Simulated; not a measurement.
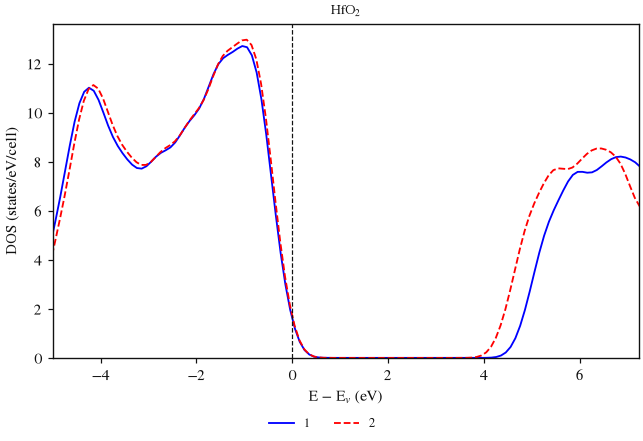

Total densities of states of monoclinic HfO2, space group P2_1/c (No. 14), 12 atoms in the cell (a = 5.12 Å, b = 5.19 Å, c = 5.28 Å, α = 90.00°, β = 99.35°, γ = 90.00°), by two methods on the same cell. The DOS curves are built from the levels of the k mesh with Gaussians 0.55 eV wide, which also blur the band edges; ripples of that width can come from the mesh. Each is counted from its own valence-band top.

**Which curve is which? The methods: RPBE, r2SCAN.**

1 is r2SCAN; 2 is RPBE. r2SCAN gives a gap of 4.66 eV and RPBE gives a gap of 4.24 eV.

Settings. r2SCAN: built-in PAW, no spin polarisation, no spin-orbit coupling, 5×5×5 k mesh, 500 eV cutoff, Fermi-Dirac smearing of 0.05 eV. RPBE: built-in PAW, no spin polarisation, no spin-orbit coupling, 5×5×5 k mesh, 420 eV cutoff, Fermi-Dirac smearing of 0.05 eV.

Gaps are the smallest over all k points computed. The cell is at 11 GPa in RPBE and 0 GPa in r2SCAN. The k mesh misses the band edges, so the gap on the mesh is wider than the one along the path. Spin-orbit coupling is left out, which matters for Hf. The PAW data sets were made with another functional. LDA, GGA and most meta-GGA functionals understate gaps.

Wall time of the runs with 12 atoms in the input: r2SCAN band structure, 25 s on 2 threads of AMD EPYC 9B45 (Zen 5); RPBE band structure, 59 s on 4 threads of Intel Xeon at 2.5 GHz (Skylake/Cascade Lake). Each time covers all that its run computed. The hosts were shared with other jobs. The program was a development build.
